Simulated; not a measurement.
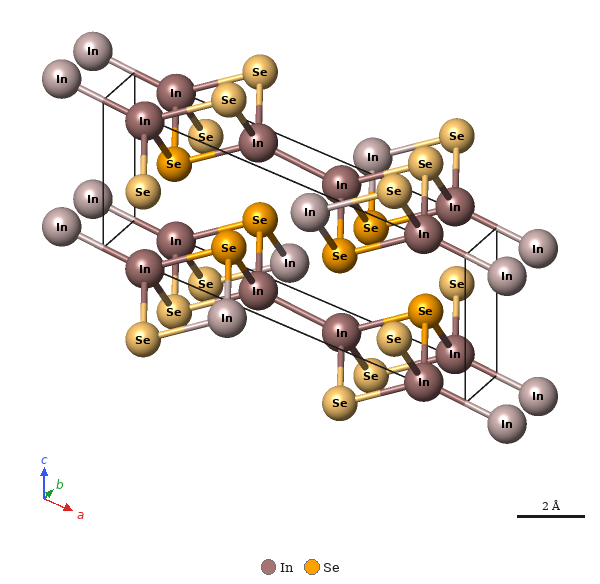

*The structure as given in the input (ball-and-stick view of the cell 2 times as large as that of the calculation, set on its symmetry axes, seen slightly off an axis; neighbours outside the cell are drawn fainter).*

## Run report: InSe, geometry relaxation

- system: InSe (4 atoms in the cell)
- method: DFT PBE+D3(BJ), scalar-relativistic, plane waves, PAW, no spin polarisation

The structure derives from a Materials Project entry.

Input file
```yaml
crystal:
  lattice:
    - [5.939314291, -2.0685874094, 0.1019221265]
    - [5.939314291, 2.0685874094, 0.1019221265]
    - [-1.6731649841, 0.0, 4.1900058284]
  atoms:
    - { symbol: In, position: [0.1149128947, 0.1149128947, 0.9785833192] }
    - { symbol: In, position: [0.8850871053, 0.8850871053, 0.0214166808] }
    - { symbol: Se, position: [0.3467579472, 0.3467579472, 0.3660732978] }
    - { symbol: Se, position: [0.6532420528, 0.6532420528, 0.6339267022] }
basis:
  ecutwfc: 420
kpoints:
  mp_grid: { grid: [10, 10, 8] }
hamiltonian:
  xc: pbe
  dispersion: d3bj
scf:
  occupations: { method: gaussian, width: 0.02 }
output:
  forces: true
  stress: true
  eigenvalues: true
relax:
  adjacent_minimum: "off"
  f_tol: 0.005
  max_steps: 80
  cell: { stress_tol: 0.05 }
```

Run on 8 threads of an x86-64 CPU, shared host.

Launched with:
```bash
dft run input.yaml --threads 8 --pin off --max-ram 22528MiB --backend cpu --events-out ev --progress --plain --runs-dir out
```

Output
```
Engine: dft, x86_64-unknown-linux-gnu
Pseudopotentials: kind: paw
Pseudopotential: In, paw, valence charge 13, recommended cutoff 420 eV (normal), In.paw
Pseudopotential: Se, paw, valence charge 16, recommended cutoff 420 eV (normal), Se.paw
Functional definition: PBE
  parameter kappa = 0.804
  parameter beta = 0.06672455060314922
  exchange = pbe_x(kappa = kappa, mu = beta*pi^2/3)
  correlation = pbe_c(beta = beta)
Crystal: 4 atoms, lattice volume = 103.662 Å³
Basis set: ecut = 420 eV, 2029 PW (Γ), exchange–correlation on 90×90×64 points (8 copies of the dense FFT grid, shifted against one another)
Bands: 35, of which v1, the nominal top of the filled ones, is band 29 counted from 1 (28 counted from 0)
Symmetry: 4 space group operations
Space group: C2/m (ITA 12), of the structure as read, at distance tolerance 4.7e-5 Å
k-points: 227 of 800
Non-local potential: In, projectors of the file, l = 0: 2, l = 1: 2, l = 2: 2, l = 3: 2
Non-local potential: Se, projectors of the file, l = 0: 2, l = 1: 2, l = 2: 3, l = 3: 1
PAW form: soft (Blöchl's): semilocal exchange-correlation on the pseudo side does not see the compensation charge
PAW one-centre angular grid: In, 590 points (default); XC on 64 Gauss nodes
PAW one-centre angular grid: Se, 590 points (default); XC on 64 Gauss nodes
Initial density: superposition of atomic densities (neutral atoms: chi_scale 0, normalization atom), corrected by the library's trained network
Initial wavefunctions: pseudopotential atomic-orbital guess
Functional: x = pbe(κ = 0.804, μ = 0.2195149727645171), c = pbe(β = 0.06672455060314922)
SCF iter   1: F=—  HF=-22137.091518 eV  |F-HF|=—  |Δ(HF+E_count)|=         —  Δρ=1.33e-3  dr2=2.72e-3  ethr=1.77e-3  ⟨swp⟩=7.1  Hψ=32715  notcnv=0
preconditioner: auto → Resta (q_TF=auto, 2.477 Å⁻¹)  ε∞=3.6  [insulator: Δε(μ)=0.597 eV  Ē_g=13.985 eV  σ=0.020 eV  W_gap=1.00  n_scr=32 (ndim 8)  ℏωp=22.5 eV  f_vac=0.010  D(μ)=0.00/eV (n_scr^D=0)  ε∞_Penn≈3.6]
SCF iter   2: F=—  HF=-22137.088918 eV  |F-HF|=—  |Δ(HF+E_count)|=   2.60e-3  Δρ=7.23e-4  dr2=4.23e-4  ethr=4.69e-6  ⟨swp⟩=2.0  Hψ=15200  notcnv=0  defer=376
SCF iter   3: F=—  HF=-22137.089068 eV  |F-HF|=—  |Δ(HF+E_count)|=   1.50e-4  Δρ=3.04e-4  dr2=8.17e-5  ethr=7.29e-7  ⟨swp⟩=2.6  Hψ=13019  notcnv=0  defer=376
SCF iter   4: F=—  HF=-22137.089146 eV  |F-HF|=—  |Δ(HF+E_count)|=   7.87e-5  Δρ=8.79e-5  dr2=1.07e-5  ethr=1.41e-7  ⟨swp⟩=2.0  Hψ=14012  notcnv=0  defer=376
SCF iter   5: F=—  HF=-22137.089154 eV  |F-HF|=—  |Δ(HF+E_count)|=   7.25e-6  Δρ=3.83e-5  dr2=2.13e-6  ethr=1.84e-8  ⟨swp⟩=2.0  Hψ=14152  notcnv=0  defer=376
SCF iter   6: F=—  HF=-22137.089155 eV  |F-HF|=—  |Δ(HF+E_count)|=   1.21e-6  Δρ=1.10e-5  dr2=1.48e-7  ethr=3.67e-9  ⟨swp⟩=3.0  Hψ=14152  notcnv=0  defer=376
SCF iter   7: F=-22137.089155 eV  HF=-22137.089155 eV  |F-HF|=5.69e-9  |Δ(HF+E_count)|=   1.59e-7  Δρ=2.99e-6  dr2=9.54e-9  ethr=1.72e-10  ⟨swp⟩=8.0  Hψ=34009  notcnv=0
SCF 1 converged in 7 iterations: F = -22137.089155 eV  dr2 = 9.54e-9
  greatest PAW one-centre occupation: 1.000 electrons in one spin orbital (limit 2), on the Se atom at site 3 (counted from 0), in its partial waves of l = 2
relax step   1: F+E_penalty+E_count = -22137.08915501 eV  Δ(F+E_penalty+E_count) = +0.000e0 eV  max|allowed force component| = 1.294e-3 eV/Å  Δτ_max = 0.0000 Å  P = -0.013 GPa  Ω = 103.662 Å³  (7 SCF iters, dr2 threshold 1.00e-7 eV, accepted)
Initial density: handed on by an earlier stage of this run
Initial wavefunctions: pseudopotential atomic-orbital guess (no wavefunctions were taken with the density)
iter 1 solved again at ethr=1.78e-7 eV; its pass at ethr=3.10e-3 eV (dr2=1.03e-4 eV) is discarded
SCF iter   1: F=—  HF=-22137.089156 eV  |F-HF|=—  |Δ(HF+E_count)|=         —  Δρ=3.07e-6  dr2=9.77e-9  ethr=1.78e-7  ⟨swp⟩=3.1  Hψ=52400  notcnv=0
eigensolver tolerance schedule: the retry pair's looser diagonalisation over-reported the residual by 10588.45 of it (diagonalisation noise at 1.56 of the residual, at the tolerance the schedule requests for it); recorded, not acted on — ethr = c·dr2/N_el stays at c = 1.0e-1
preconditioner: auto → Resta (q_TF=auto, 2.477 Å⁻¹)  ε∞=3.6  [insulator: Δε(μ)=0.599 eV  Ē_g=13.975 eV  σ=0.020 eV  W_gap=1.00  n_scr=32 (ndim 8)  ℏωp=22.5 eV  f_vac=0.009  D(μ)=0.00/eV (n_scr^D=0)  ε∞_Penn≈3.6]
SCF iter   2: F=—  HF=-22137.089155 eV  |F-HF|=—  |Δ(HF+E_count)|=   8.67e-7  Δρ=1.77e-6  dr2=3.75e-9  ethr=1.68e-11  ⟨swp⟩=3.0  Hψ=18536  notcnv=0
SCF iter   3: F=—  HF=-22137.089155 eV  |F-HF|=—  |Δ(HF+E_count)|=   4.47e-9  Δρ=7.17e-7  dr2=8.82e-10  ethr=6.47e-12  ⟨swp⟩=2.0  Hψ=9523  notcnv=0
SCF iter   4: F=—  HF=-22137.089155 eV  |F-HF|=—  |Δ(HF+E_count)|=   1.16e-9  Δρ=1.71e-7  dr2=5.77e-11  ethr=1.52e-12  ⟨swp⟩=2.0  Hψ=9756  notcnv=0
SCF iter   5: F=-22137.089155 eV  HF=-22137.089155 eV  |F-HF|=0.00e0  |Δ(HF+E_count)|=  4.37e-11  Δρ=7.09e-8  dr2=3.44e-12  ethr=1.00e-12  ⟨swp⟩=4.3  Hψ=24485  notcnv=0
SCF 2 converged in 5 iterations: F = -22137.089155 eV  dr2 = 3.44e-12
relax step   2: F+E_penalty+E_count = -22137.08915501 eV  Δ(F+E_penalty+E_count) = -3.860e-9 eV  max|allowed force component| = 1.284e-3 eV/Å  Δτ_max = 0.0000 Å  P = -0.013 GPa  Ω = 103.662 Å³  stress off target by 1.98e-2 GPa  SCF on the basis re-selected at this cell (its energy is not comparable with the rows above)  (5 SCF iters)
```

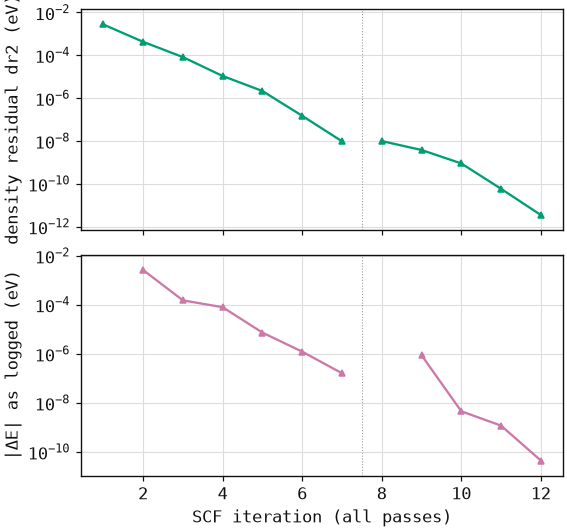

*Convergence of the self-consistent field: density residual dr2 and size of the energy change against the SCF iteration. The dotted lines part the SCF passes of the relaxation: geometry steps, rejected trials and re-solves on a re-selected basis.*

The passes take 7 and 5 iterations.

```
basis re-selected at this cell: Δ(F+E_penalty+E_count) = -3.860e-9 eV, ΔP = +0.000 GPa vs the last step (what re-selecting the basis moved, of the pressure what is left beyond the Pulay correction that the steps carried, after the strain that the cell walked since its last selection, with what the two solves' SCF thresholds leave and, on support functions, any second-order correction that the steps lacked; it is no measure of the basis error at this ecutwfc). This SCF's stress stands 1.98e-2 GPa from its target on what of the cell is left free (relax.cell.stress_tol is 5.00e-2 GPa) and its largest allowed force component is 1.28e-3 eV/Å (relax.f_tol is 5.00e-3 eV/Å): within both
SCF converged after 5 iterations
Free energy (F): -22137.089155 eV
Harris-Foulkes:  -22137.089155 eV  (|F-HF|=0.00e0)
Internal energy: -22137.089155 eV  (E = F + TS)
E sigma→0 (E₀):  -22137.089155 eV
Fermi energy:    8.936168 eV
--- Per-component energies (eV) ---
  E_band       = -822.736045
  E_kinetic    = 722.466876
  E_local      = -7229.622257  (includes V_loc(G=0)·N_el)
  E_nonlocal   = -456.924085
  E_hartree    = 3352.389361
  E_xc         = -639.218172
  E_vxc        = -395.174449  (∫ρ·V_xc dr)
  E_paw        = -12132.156504  (= ΣΔE_a)
  E_vpaw       = -168.259739  (= ΣTr[D̂ρ^β])
  E_aug_tail   = -0.001132  (compensation charges beyond the density's cutoff)
  E_ewald      = -5752.649603
  E_disp       = -1.373637  (pairwise vdW)
  E_smearing   = -0.000000  (= −TS)
  E_closure    = 0.000000  (closes the sum)
  Σ components = -22137.089155   (vs F -22137.089155, Δ=0.00e0)
--- Forces (eV/Å), atoms counted from 1 ---
  atom   1  In     0.00014572    -0.00000000     0.00003295
  atom   2  In    -0.00014572     0.00000000    -0.00003295
  atom   3  Se    -0.00123645    -0.00000000    -0.00128410
  atom   4  Se     0.00123645     0.00000000     0.00128410
  max |Σ_I F_I| component: 0.00e0 eV/Å
--- Stress (GPa, compression-positive) ---
       -0.006293      -0.000000       0.002382
       -0.000000      -0.013653       0.000000
        0.002382       0.000000      -0.019360
  P = ⅓ Tr σ = -0.0131 GPa (-0.131 kbar)
--- Band table (eV; the first three rows and the last of 227) ---
  k-point 0: bands = ["-38.6142", "-38.6133", "-38.6115", "-38.6112", "-38.5951", "-38.5950", "-38.5863", "-38.5859", "-38.5803", "-38.5803", "-6.0384", "-5.9621", "-5.7372", "-5.7274", "-5.6951", "-5.6908", "-5.6585", "-5.5778", "-5.5601", "-5.4334", "-4.9134", "-2.9877", "4.0009", "4.4728", "4.9397", "6.0075", "6.2371", "6.7618", "7.0577", "11.0880", "12.1649", "12.6778", "13.6174", "13.7967", "14.1238"]
  k-point 1: bands = ["-38.6142", "-38.6133", "-38.6115", "-38.6112", "-38.5951", "-38.5950", "-38.5863", "-38.5860", "-38.5803", "-38.5803", "-6.0379", "-5.9616", "-5.7387", "-5.7255", "-5.6947", "-5.6938", "-5.6582", "-5.5774", "-5.5587", "-5.4349", "-4.8347", "-3.0540", "3.7267", "4.2642", "4.8324", "6.2911", "6.3721", "7.1232", "7.2436", "10.9152", "11.5312", "12.8921", "13.1861", "13.7428", "14.8959"]
  k-point 2: bands = ["-38.6142", "-38.6133", "-38.6115", "-38.6112", "-38.5951", "-38.5950", "-38.5863", "-38.5860", "-38.5803", "-38.5802", "-6.0358", "-5.9615", "-5.7422", "-5.7207", "-5.7005", "-5.6924", "-5.6580", "-5.5768", "-5.5560", "-5.4381", "-4.6133", "-3.2451", "3.0582", "3.8737", "5.1345", "6.4467", "7.0359", "7.2639", "7.9777", "10.4808", "10.5403", "12.5008", "13.2016", "14.3946", "15.0644"]
  k-point 226: bands = ["-38.6144", "-38.6132", "-38.6118", "-38.6110", "-38.5952", "-38.5949", "-38.5862", "-38.5861", "-38.5803", "-38.5802", "-6.0501", "-5.8264", "-5.8137", "-5.7898", "-5.7303", "-5.6896", "-5.6541", "-5.6244", "-5.4876", "-5.4229", "-4.2776", "-3.4294", "2.2445", "3.1969", "6.0388", "7.0307", "7.0345", "7.3173", "8.2781", "10.5890", "11.5997", "11.6299", "12.3895", "13.4549", "14.3483"]
--- Relaxed structure (1 steps of the walk, 1 accepted, 1 SCFs on fresh bases) ---
  F+E_penalty+E_count = -22137.08915501 eV   max|allowed force component| = 1.284e-3 eV/Å   (the final SCF, on the basis selected at the relaxed cell)
  cell:  # Å, volume = 103.6623 Å³
    - [5.939314291, -2.0685874094, 0.1019221265]
    - [5.939314291, 2.0685874094, 0.1019221265]
    - [-1.6731649841, 0.0, 4.1900058284]
  atoms:
    - { symbol: In, position: [0.11491289470000002, 0.11491289470000002, 0.9785833191999999] }
    - { symbol: In, position: [0.8850871052999999, 0.8850871052999999, 0.02141668079999999] }
    - { symbol: Se, position: [0.34675794719999997, 0.34675794719999997, 0.36607329779999986] }
    - { symbol: Se, position: [0.6532420528, 0.6532420528, 0.6339267021999999] }
```

Trajectory as extended XYZ (Å, eV, eV/Å), 2 frames, from step=1 to step=2
```
4
Lattice="5.9393 -2.0686 0.1019 5.9393 2.0686 0.1019 -1.6732 0.0000 4.1900" Properties=species:S:1:pos:R:3:forces:R:3 step=1 energy=-22137.08916 pressure_GPa=-0.01
In   -0.2723    0.0000    4.1237    0.0001   0.0000   0.0000
In   10.4778    0.0000    0.2702   -0.0001   0.0000   0.0000
Se    3.5065    0.0000    1.6045   -0.0012   0.0000  -0.0013
Se    6.6990    0.0000    2.7893    0.0012   0.0000   0.0013
4
Lattice="5.9393 -2.0686 0.1019 5.9393 2.0686 0.1019 -1.6732 0.0000 4.1900" Properties=species:S:1:pos:R:3:forces:R:3 step=2 energy=-22137.08916 pressure_GPa=-0.01
In   -0.2723    0.0000    4.1237    0.0001   0.0000   0.0000
In   10.4778    0.0000    0.2702   -0.0001   0.0000   0.0000
Se    3.5065    0.0000    1.6045   -0.0012   0.0000  -0.0013
Se    6.6990    0.0000    2.7893    0.0012   0.0000   0.0013
```

Summary

```csv
quantity,value
outcome,converged
space group (tolerance 0.01 Å),C2/m (12)
electrons treated,58
free energy,−22137.0892 eV
Fermi energy,8.936 eV
gap on the k-point mesh,0.60 eV
pressure,−0.01 GPa
final volume,103.66 Å³
largest force (length of the vector) at the end,0.002 eV/Å
final cell,"a = 6.290 Å, b = 6.290 Å, c = 4.512 Å, α = 109.58°, β = 109.58°, γ = 38.40°"
wall time,11 s (CPU time 70 s)
peak memory,1 GiB
```
